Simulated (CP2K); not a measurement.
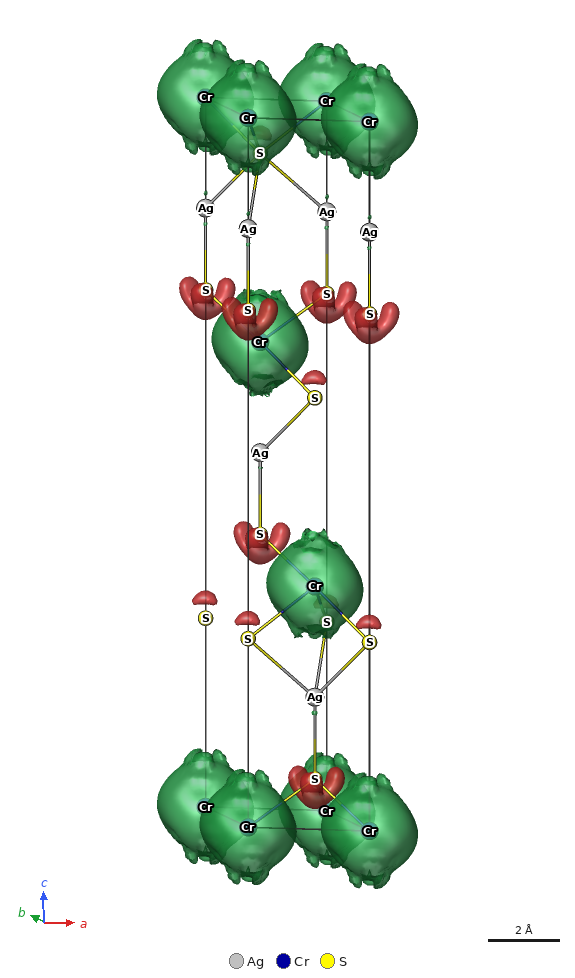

CrAgS2. Isosurfaces of the spin density at +0.03 (green) and −0.03 e/Å³ (red), seen slightly off an axis. Sticks mark near contacts.

Space group R3m; not relaxed (largest force 0.7 eV/Å); computed pressure about −3 GPa in this cell; spin-polarised.

Theory: Kohn-Sham DFT of a periodic cell, PBEsol, GTH-PBE with UZH-TZVP basis (short-range sets on d metals) in CP2K 2026.2.

Where is the spin, and how is it ordered?

Answer. The largest spin moments sit on Cr: +3.3 μB (×3) in one cell of 12 atoms, with smaller moments on other sites: Ag (up to +0.06 μB) and S (up to −0.21 μB): parallel main moments, as the calculation's own cell holds one site of this kind. The cell of the calculation (4 atoms) carries 3.0 μB of net spin moment.

Time and hardware: the PBEsol single point behind this (4 atoms in its input) took 3.2 min of wall time on 4 MPI ranks of Arm Neoverse V2. The command was `OMP_NUM_THREADS=1 mpirun -n 4 cp2k.psmp -i crags2_scf.inp -o crags2_scf.out`. The host was shared with other jobs.
